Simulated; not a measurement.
Band-structure calculation of LiNbO$_{3}$

The run: band-structure calculation of LiNbO$_{3}$ (R-3c, 10 atoms in the cell). Method and program: DFT, PBE with spin-orbit coupling, plane waves, PAW.

The structure derives from a Materials Project entry. The geometry comes from this level: r2SCAN. Figures and captions count atoms from 1; the log counts them from 0 in places.

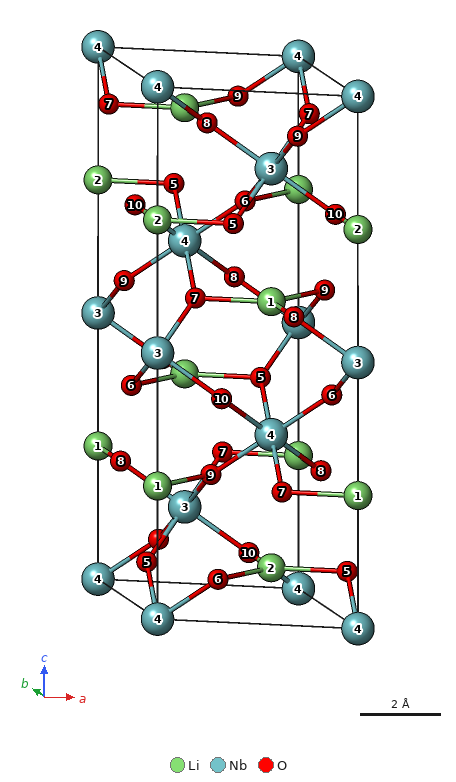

Fig. 1: The structure (ball-and-stick view of the cell 3 times as large as that of the calculation, set on its symmetry axes, seen slightly off an axis; atoms are numbered from 1 in the order of the input). An atom can appear more than once, as a periodic image. Near neighbours in the periodic cell (some may lie outside the picture): Li has 3 O at 1.96 Å; Nb has 6 O at 1.98 Å; O has 1 Li at 1.96 Å and 2 Nb at 1.98 Å.

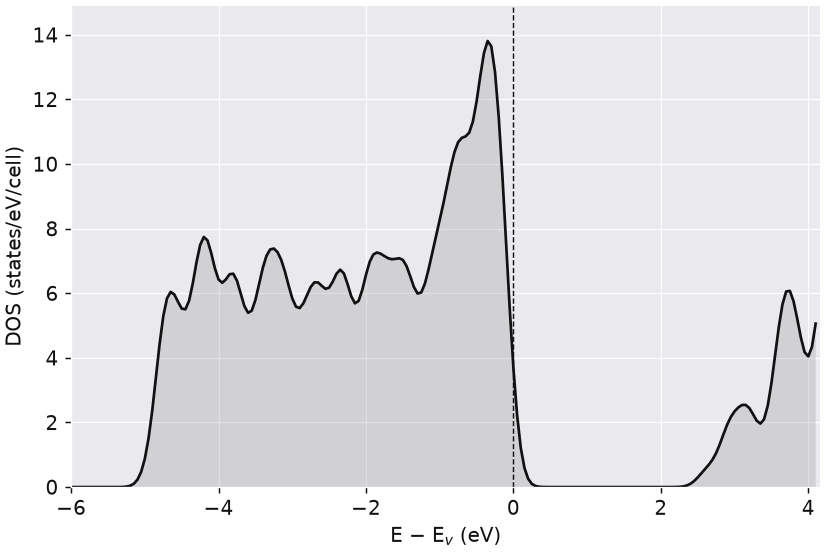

Fig. 2: Density of states (the curve is built from the levels of the k mesh with Gaussians 0.3 eV wide, which also blur the band edges), with energies from the valence-band top. There is a gap of 2.58 eV on the k-point mesh. Small ripples come from the finite k-point mesh.

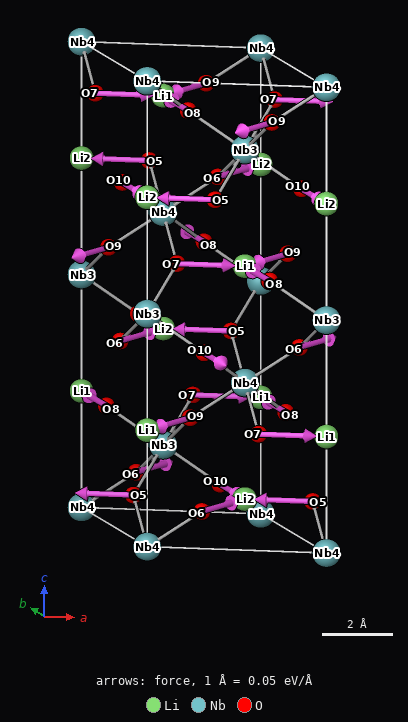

Fig. 3: Forces on the atoms as pink arrows (ball-and-stick view of the cell 3 times as large as that of the calculation, set on its symmetry axes, seen slightly off an axis; atoms are numbered from 1 in the order of the input). The largest act on all 6 O atoms (0.09 eV/Å). The geometry is not a stationary point of this energy.

The input that produced these results follows, with the program's output.

### Input file
```yaml
crystal:
  lattice:
    - [2.592231268, 1.4966254204, 4.5630037653]
    - [-2.592231268, 1.4966254204, 4.5630037653]
    - [0.0, -2.9932508408, 4.5630037653]
  atoms:
    - { symbol: Li, position: [0.25, 0.25, 0.25] }
    - { symbol: Li, position: [0.75, 0.75, 0.75] }
    - { symbol: Nb, position: [0.5, 0.5, 0.5] }
    - { symbol: Nb, position: [0.0, 0.0, 0.0] }
    - { symbol: O, position: [0.1284580543, 0.3715419457, 0.75] }
    - { symbol: O, position: [0.3715419457, 0.75, 0.1284580543] }
    - { symbol: O, position: [0.8715419457, 0.6284580543, 0.25] }
    - { symbol: O, position: [0.25, 0.8715419457, 0.6284580543] }
    - { symbol: O, position: [0.6284580543, 0.25, 0.8715419457] }
    - { symbol: O, position: [0.75, 0.1284580543, 0.3715419457] }
kpoints:
  mp_grid: { grid: [6, 6, 6] }
  band_path:
    path:
      - [0.0, 0.0, 0.0]
      - [0.5, 0.5, 0.5]
      - [0.7616144826, 0.2383855174, 0.5]
      - [0.5, -0.2383855174, 0.2383855174]
      - [0.5, 0.0, 0.0]
      - [0.3691927587, -0.3691927587, 0.0]
      - [0.6308072413, 0.0, 0.3691927587]
      - [0.5, 0.0, 0.5]
      - [0.0, 0.151042, -0.151042]
      - [0.0, 0.5, 0.5]
    npoints: 1
hamiltonian:
  xc: pbe
scf:
  occupations: { method: fixed }
  n_extra_bands: 12
magnetization:
  noncollinear: true
  spin_orbit: true
output:
  forces: true
  stress: true
  eigenvalues: true
```

Command:
```bash
dft run input.yaml --threads 4 --pin off --max-ram 6451MiB --backend cpu --events-out ev --progress --plain --runs-dir out
```

### Output
```
scf.n_extra_bands = 12 over 68 filled bands (N_el = 68.0): the run solves 80 bands
Engine: dft, aarch64-unknown-linux-gnu
Pseudopotentials: kind: paw_fr
Pseudopotential: Li, paw_fr, valence charge 3, recommended cutoff 420 eV (normal), Li.paw#standard-fr
Pseudopotential: Nb, paw_fr, valence charge 13, recommended cutoff 420 eV (normal), Nb.paw#standard-fr
Pseudopotential: O, paw_fr, valence charge 6, recommended cutoff 420 eV (normal), O.paw#standard-fr
Functional definition: PBE
  parameter kappa = 0.804
  parameter beta = 0.06672455060314922
  exchange = pbe_x(kappa = kappa, mu = beta*pi^2/3)
  correlation = pbe_c(beta = beta)
non-collinear run that drives no moment, with spin-orbit: no starting moment large enough to seed its density (crystal.atoms[].spin), no starting occupations that ask for one, no magnetisation constraint and no magnetic field, so the semilocal B_xc is pinned to zero
Crystal: 10 atoms, lattice volume = 106.216 Å³
Basis set: ecut = 420 eV, 2097 PW (Γ), exchange–correlation on 80×80×80 points (8 copies of the dense FFT grid, shifted against one another)
Bands: 80, of which v1, the nominal top of the filled ones, is band 68 counted from 1 (67 counted from 0)
Symmetry: 12 space group operations + 12 with time reversal
Magnetic group: BNS 167.104 (UNI 1334), of the structure as read, at distance tolerance 4.7e-5 Å
k-points: 32 of 216
Projection manifold: j_resolved (fully-relativistic pseudo-atomic orbitals)
Non-local potential: Li, projectors of the file, l = 0: 3, l = 1: 4, l = 2: 2
Non-local potential: Nb, projectors of the file, l = 0: 3, l = 1: 4, l = 2: 4, l = 3: 2
Non-local potential: O, projectors of the file, l = 0: 2, l = 1: 4, l = 2: 2
PAW form: soft (Blöchl's): semilocal exchange-correlation on the pseudo side does not see the compensation charge
PAW one-centre angular grid: Li, 110 points (default); XC on 64 Gauss nodes
PAW one-centre angular grid: Nb, 590 points (default); XC on 64 Gauss nodes
PAW one-centre angular grid: O, 110 points (default); XC on 64 Gauss nodes
Initial density: superposition of atomic densities (chi_scale 0.1, normalization cell, long waves kept (reshape's long-wave potential 0.00 eV rms))
Initial wavefunctions: pseudopotential atomic-orbital guess
Functional: x = pbe(κ = 0.804, μ = 0.2195149727645171), c = pbe(β = 0.06672455060314922)
SCF iter   1: F=—  HF=-12933.319422 eV  |F-HF|=—  |Δ(HF+E_count)|=         —  Δρ=9.82e-2  dr2=1.10e1  dr2_m=0.00e0 (ungated)  ethr=3.10e-3  |M|=0.00e0 ∫|m|=0.00e0 μB  |m|>n=0.0e0 m-floor=0.0e0 τ_xc=0.0e0  β_m=0.30  ⟨swp⟩=4.2  Hψ=4913  notcnv=0  defer=206
preconditioner: auto → Resta (q_TF=auto, 2.533 Å⁻¹)  ε∞=6.0  [insulator: Δε(μ)=4.292 eV  Ē_g=11.135 eV  n_scr=26 (ndim 8)  ℏωp=25.0 eV  f_vac=0.000  ε∞_Penn≈6.0]
spin=Noncollinear: Resta preconditioning applied to the charge; magnetization (m_x, m_y, m_z) channels mix plain (no charge-response kernel on spin).
SCF iter   2: F=—  HF=-12931.342931 eV  |F-HF|=—  |Δ(HF+E_count)|=    1.98e0  Δρ=4.89e-2  dr2=2.05e0  dr2_m=0.00e0 (ungated)  ethr=3.10e-3  |M|=0.00e0 ∫|m|=0.00e0 μB  |m|>n=0.0e0 m-floor=0.0e0 τ_xc=0.0e0  β_m=0.40  ⟨swp⟩=2.1  Hψ=2276  notcnv=0  defer=166
SCF iter   3: F=—  HF=-12931.125978 eV  |F-HF|=—  |Δ(HF+E_count)|=   2.17e-1  Δρ=2.63e-2  dr2=3.18e-1  dr2_m=0.00e0 (ungated)  ethr=3.02e-3  |M|=0.00e0 ∫|m|=0.00e0 μB  |m|>n=0.0e0 m-floor=0.0e0 τ_xc=0.0e0  β_m=0.68  ⟨swp⟩=2.0  Hψ=1859  notcnv=0  defer=220
SCF iter   4: F=—  HF=-12931.162476 eV  |F-HF|=—  |Δ(HF+E_count)|=   3.65e-2  Δρ=4.73e-3  dr2=2.88e-2  dr2_m=0.00e0 (ungated)  ethr=4.68e-4  |M|=0.00e0 ∫|m|=0.00e0 μB  |m|>n=0.0e0 m-floor=0.0e0 τ_xc=0.0e0  β_m=0.72  ⟨swp⟩=2.0  Hψ=1787  notcnv=0  defer=248
SCF iter   5: F=—  HF=-12931.163615 eV  |F-HF|=—  |Δ(HF+E_count)|=   1.14e-3  Δρ=1.19e-3  dr2=1.10e-3  dr2_m=0.00e0 (ungated)  ethr=4.23e-5  |M|=0.00e0 ∫|m|=0.00e0 μB  |m|>n=0.0e0 m-floor=0.0e0 τ_xc=0.0e0  β_m=0.86  ⟨swp⟩=2.0  Hψ=1876  notcnv=0  defer=256
SCF iter   6: F=—  HF=-12931.164911 eV  |F-HF|=—  |Δ(HF+E_count)|=   1.30e-3  Δρ=3.25e-4  dr2=1.70e-4  dr2_m=0.00e0 (ungated)  ethr=1.61e-6  |M|=0.00e0 ∫|m|=0.00e0 μB  |m|>n=0.0e0 m-floor=0.0e0 τ_xc=0.0e0  β_m=0.93  ⟨swp⟩=2.0  Hψ=2340  notcnv=0  defer=256
SCF iter   7: F=—  HF=-12931.164907 eV  |F-HF|=—  |Δ(HF+E_count)|=   4.35e-6  Δρ=5.32e-5  dr2=4.83e-6  dr2_m=0.00e0 (ungated)  ethr=2.51e-7  |M|=0.00e0 ∫|m|=0.00e0 μB  |m|>n=0.0e0 m-floor=0.0e0 τ_xc=0.0e0  β_m=0.97  ⟨swp⟩=2.2  Hψ=1724  notcnv=0  defer=162
SCF iter   8: F=—  HF=-12931.164901 eV  |F-HF|=—  |Δ(HF+E_count)|=   5.91e-6  Δρ=7.49e-6  dr2=6.80e-8  dr2_m=0.00e0 (ungated)  ethr=1.47e-10  |M|=0.00e0 ∫|m|=0.00e0 μB  |m|>n=0.0e0 m-floor=0.0e0 τ_xc=0.0e0  β_m=0.98  ⟨swp⟩=9.2  Hψ=6505  notcnv=0
SCF iter   9: F=-12931.164901 eV  HF=-12931.164901 eV  |F-HF|=2.67e-9  |Δ(HF+E_count)|=   3.87e-8  Δρ=1.95e-6  dr2=4.86e-9  dr2_m=0.00e0 (ungated)  ethr=1.00e-10  |M|=0.00e0 ∫|m|=0.00e0 μB  |m|>n=0.0e0 m-floor=0.0e0 τ_xc=0.0e0  ⟨swp⟩=2.0  Hψ=3626  notcnv=0
SCF 1 converged in 9 iterations: F = -12931.164901 eV  dr2 = 4.86e-9
  greatest PAW one-centre occupation: 1.000 electrons in one spin orbital (limit 2), on the Li atom at site 1 (counted from 0), in its partial waves of l = 0
NSCF: frozen V_eff on 10 k-points
SCF converged after 9 iterations
Magnetization: |M| = 0.0000 μB,  M = (+0.0000, +0.0000, +0.0000) μB
Absolute magnetization: 0.0000 μB (∫|m|)
  site 0: m = (+0.0000, +0.0000, +0.0000) μB, |m| = 0.0000 μB  (R = 0.81 Å)
  site 1: m = (+0.0000, +0.0000, +0.0000) μB, |m| = 0.0000 μB  (R = 0.81 Å)
  site 2: m = (+0.0000, +0.0000, +0.0000) μB, |m| = 0.0000 μB  (R = 0.82 Å)
  site 3: m = (+0.0000, +0.0000, +0.0000) μB, |m| = 0.0000 μB  (R = 0.82 Å)
  site 4: m = (+0.0000, +0.0000, +0.0000) μB, |m| = 0.0000 μB  (R = 0.81 Å)
  site 5: m = (+0.0000, +0.0000, +0.0000) μB, |m| = 0.0000 μB  (R = 0.81 Å)
  site 6: m = (+0.0000, +0.0000, +0.0000) μB, |m| = 0.0000 μB  (R = 0.81 Å)
  site 7: m = (+0.0000, +0.0000, +0.0000) μB, |m| = 0.0000 μB  (R = 0.81 Å)
  site 8: m = (+0.0000, +0.0000, +0.0000) μB, |m| = 0.0000 μB  (R = 0.81 Å)
  site 9: m = (+0.0000, +0.0000, +0.0000) μB, |m| = 0.0000 μB  (R = 0.81 Å)
Free energy (F): -12931.164901 eV
Harris-Foulkes:  -12931.164901 eV  (|F-HF|=2.67e-9)
Internal energy: -12931.164901 eV  (E = F + TS)
E sigma→0 (E₀):  -12931.164901 eV
Fermi energy:    7.439955 eV
--- Per-component energies (eV) ---
  E_band       = -520.787577
  E_kinetic    = 1887.056010
  E_local      = -4276.249960  (includes V_loc(G=0)·N_el)
  E_nonlocal   = 448.463103
  E_hartree    = 1446.263303
  E_xc         = -818.178137
  E_vxc        = -1021.997186  (∫ρ·V_xc dr)
  E_paw        = -7135.633486  (= ΣΔE_a)
  E_vpaw       = -450.600323  (= ΣTr[D̂ρ^β])
  E_aug_tail   = 0.014556  (compensation charges beyond the density's cutoff)
  E_ewald      = -4482.900291
  E_smearing   = -0.000000  (= −TS)
  E_closure    = 0.000000  (closes the sum)
  Σ components = -12931.164901   (vs F -12931.164901, Δ=0.00e0)
--- Forces (eV/Å), atoms counted from 1 ---
  atom   1  Li    -0.00000000    -0.00000000     0.00000000
  atom   2  Li     0.00000000     0.00000000     0.00000000
  atom   3  Nb     0.00000000     0.00000000     0.00000000
  atom   4  Nb    -0.00000000     0.00000000    -0.00000000
  atom   5  O     -0.08721393    -0.00000000     0.00000000
  atom   6  O      0.04360697     0.07552948     0.00000000
  atom   7  O      0.08721393     0.00000000     0.00000000
  atom   8  O     -0.04360697     0.07552948     0.00000000
  atom   9  O     -0.04360697    -0.07552948    -0.00000000
  atom  10  O      0.04360697    -0.07552948    -0.00000000
  max |Σ_I F_I| component: 1.39e-17 eV/Å
--- Stress (GPa, compression-positive) ---
        4.160717       0.000000       0.000000
        0.000000       4.160717       0.000000
       -0.000000       0.000000       4.117043
  P = ⅓ Tr σ = 4.1462 GPa (41.462 kbar)
--- Band table (eV; the first three rows and the last of 32) ---
  k-point 0: bands = ["-46.9424", "-46.9424", "-46.9270", "-46.9270", "-35.3738", "-35.3738", "-35.3718", "-35.3718", "-24.6022", "-24.6022", "-24.4633", "-24.4633", "-22.5726", "-22.5726", "-22.5586", "-22.5586", "-22.3777", "-22.3777", "-22.3513", "-22.3513", "-9.6398", "-9.6398", "-9.1143", "-9.1143", "-9.1142", "-9.1142", "-7.9599", "-7.9599", "-7.7955", "-7.7955", "-7.7866", "-7.7866", "2.5366", "2.5366", "2.5417", "2.5417", "2.8744", "2.8744", "3.0122", "3.0122", "3.0351", "3.0351", "4.0263", "4.0263", "5.1191", "5.1191", "5.2547", "5.2547", "5.7981", "5.7981", "6.0796", "6.0796", "6.6633", "6.6633", "6.9513", "6.9513", "6.9934", "6.9934", "7.1626", "7.1626", "7.1675", "7.1675", "7.2287", "7.2287", "7.2483", "7.2483", "7.3945", "7.3945", "10.0432", "10.0432", "10.0903", "10.0903", "10.2508", "10.2508", "12.1355", "12.1355", "12.2193", "12.2193", "13.1496", "13.1496"]
  k-point 1: bands = ["-46.9413", "-46.9413", "-46.9280", "-46.9280", "-35.3737", "-35.3737", "-35.3720", "-35.3720", "-24.5934", "-24.5934", "-24.4730", "-24.4730", "-22.5606", "-22.5606", "-22.5456", "-22.5456", "-22.3918", "-22.3918", "-22.3660", "-22.3660", "-9.5309", "-9.5309", "-9.0447", "-9.0447", "-9.0374", "-9.0374", "-8.0598", "-8.0598", "-7.9109", "-7.9109", "-7.8928", "-7.8928", "2.7358", "2.7358", "2.7667", "2.7667", "3.0501", "3.0501", "3.1319", "3.1319", "3.1650", "3.1650", "4.0318", "4.0318", "4.9803", "4.9803", "5.1594", "5.1594", "5.5503", "5.5503", "5.9635", "5.9635", "6.4284", "6.4284", "6.6076", "6.6076", "6.8030", "6.8030", "7.0049", "7.0049", "7.0745", "7.0745", "7.1490", "7.1490", "7.2988", "7.2988", "7.3790", "7.3790", "10.3211", "10.3211", "10.4041", "10.4041", "10.5528", "10.5528", "12.2352", "12.2352", "12.3213", "12.3213", "12.9411", "12.9411"]
  k-point 2: bands = ["-46.9385", "-46.9385", "-46.9308", "-46.9308", "-35.3734", "-35.3734", "-35.3723", "-35.3723", "-24.5688", "-24.5688", "-24.4993", "-24.4993", "-22.5270", "-22.5270", "-22.5092", "-22.5092", "-22.4296", "-22.4296", "-22.4055", "-22.4055", "-9.2292", "-9.2292", "-8.8534", "-8.8534", "-8.8248", "-8.8248", "-8.3421", "-8.3421", "-8.2040", "-8.2040", "-8.1534", "-8.1534", "3.2385", "3.2385", "3.2804", "3.2804", "3.4572", "3.4572", "3.5504", "3.5504", "3.6542", "3.6542", "4.1085", "4.1085", "4.5612", "4.5612", "4.8472", "4.8472", "4.9075", "4.9075", "5.5053", "5.5053", "5.6226", "5.6226", "5.7469", "5.7469", "6.7076", "6.7076", "7.0160", "7.0160", "7.0677", "7.0677", "7.0865", "7.0865", "7.3080", "7.3080", "7.3192", "7.3192", "10.9421", "10.9421", "11.0177", "11.0177", "11.2026", "11.2026", "12.1615", "12.1615", "12.2384", "12.2384", "12.4477", "12.4477"]
  k-point 31: bands = ["-46.9346", "-46.9346", "-46.9346", "-46.9346", "-35.3729", "-35.3729", "-35.3729", "-35.3729", "-24.5341", "-24.5341", "-24.5341", "-24.5341", "-22.4773", "-22.4773", "-22.4773", "-22.4773", "-22.4589", "-22.4589", "-22.4589", "-22.4589", "-8.8113", "-8.8113", "-8.8113", "-8.8113", "-8.5418", "-8.5418", "-8.5418", "-8.5418", "-8.4934", "-8.4934", "-8.4934", "-8.4934", "3.7192", "3.7192", "3.7192", "3.7192", "3.7792", "3.7792", "3.7792", "3.7792", "4.2103", "4.2103", "4.2103", "4.2103", "4.5728", "4.5728", "4.5728", "4.5728", "4.5771", "4.5771", "4.5771", "4.5771", "5.0703", "5.0703", "5.0703", "5.0703", "6.8405", "6.8405", "6.8405", "6.8405", "7.1236", "7.1236", "7.1236", "7.1236", "7.1452", "7.1452", "7.1452", "7.1452", "11.6715", "11.6715", "11.6715", "11.6715", "11.9241", "11.9241", "11.9241", "11.9241", "12.0031", "12.0031", "12.0031", "12.0031"]
```

### Key numbers

```tsv
quantity	value
outcome	converged
space group (tolerance 0.01 Å)	R-3c (167)
electrons treated	68
free energy	−12931.1649 eV
Fermi energy	7.440 eV
gap on the k-point mesh	2.58 eV
net moment of the cell	0.00 μB
integrated absolute moment	0.00 μB
pressure	4.15 GPa
largest force (length of the vector)	0.087 eV/Å
hardware	4 threads of Arm Neoverse V2, 24 GiB of memory available, shared host
wall time	23 s (CPU time 88 s)
peak memory	1.1 GiB
```
